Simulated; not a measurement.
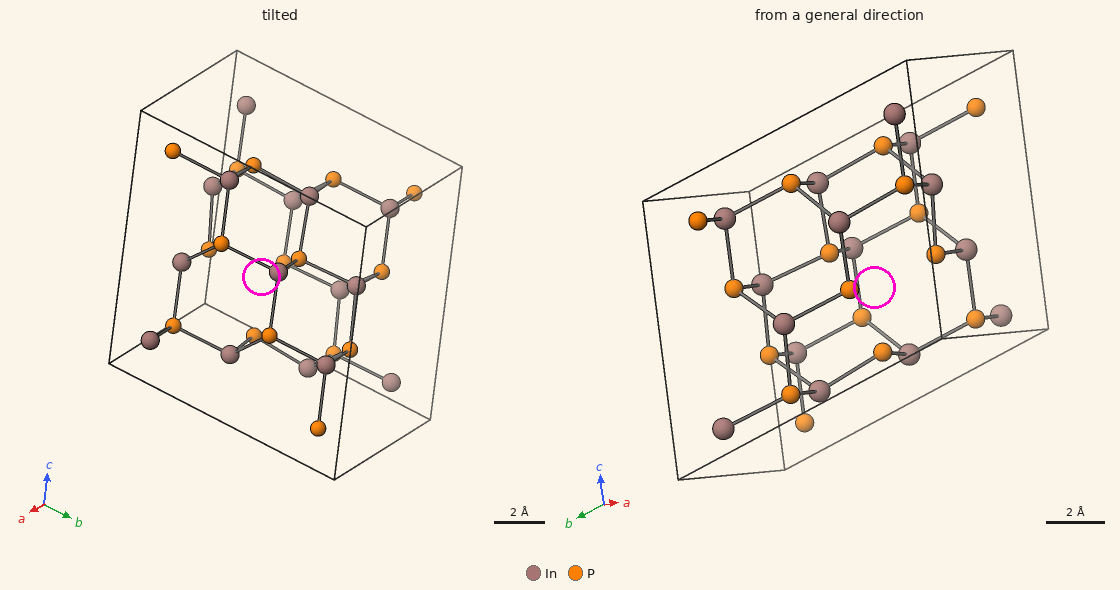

A ball-and-stick rendering, viewed slightly off an axis and from a general direction. Thin lines show the supercell, with boundary atoms drawn in all their periodic places. The host is InP, in a cell of 32 sites, and the cell carries a charge of -1. A ring marks the defect's site.

**What imperfection does the supercell contain?**

An indium vacancy. Around the empty site lie four P at about 2.4 Å.

The atoms were relaxed in the host's cell with the program, DFT PBE, scalar-relativistic, plane waves, PAW.

The PBE relaxation behind this (31 atoms in its input) took 43 s (wall time) on 4 threads of Arm Neoverse V1, with a peak memory of 1.7 GiB. The machine was shared, and the program was a development build.
